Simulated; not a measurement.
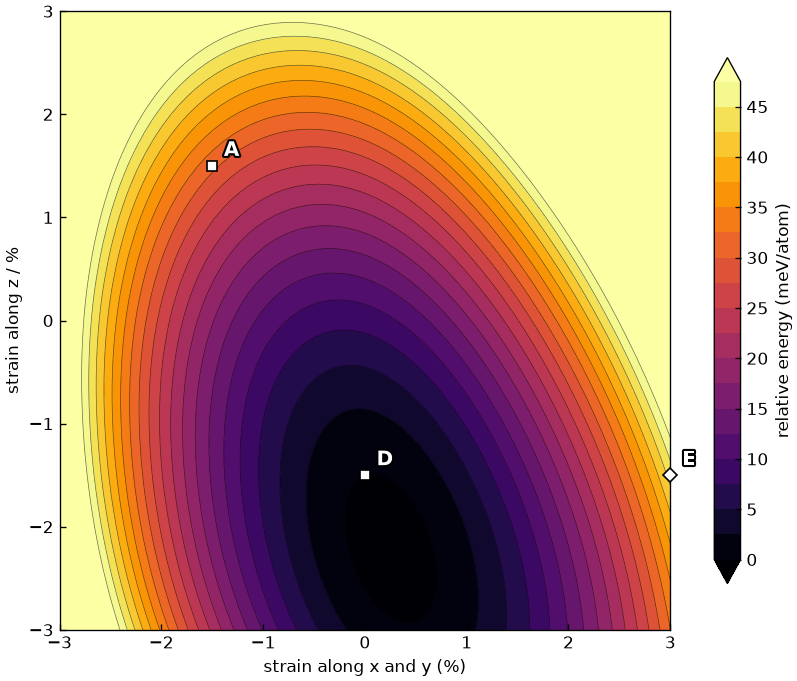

Mo (P6/mmm, No. 191; 1 atom in the cell). The cell is strained homogeneously, by one strain along x and y and another along z, with fractional coordinates fixed (x along [1 0 0], z along [0 0 1] of the conventional cell). Coordinates scanned: (1) strain along x and y; (2) strain along z. The grid has 5 × 5 points. Energies are in meV/atom, from the lowest grid point. The reference cell is the one listed in the database, not relaxed at this level. These are results of DFT PBEsol, scalar-relativistic, plane waves, PAW, not measurements. Settings: cutoff 420 eV, k-mesh 18×18×18, gaussian smearing 0.15 eV, no spin polarisation.

The picture shows filled contours, one colour for all values above the top of the scale, lettered points. Between grid points the surface is interpolated.

Q: Is E the lowest point of the computed grid?

A: No. E lies 43 meV/atom above the lowest grid point, which is at strain along x and y = 0.0 %, strain along z = −1.5 %.

Q: Rank the lettered points by energy, lowest first.

A: D (0 meV/atom), A (31 meV/atom), E (43 meV/atom).
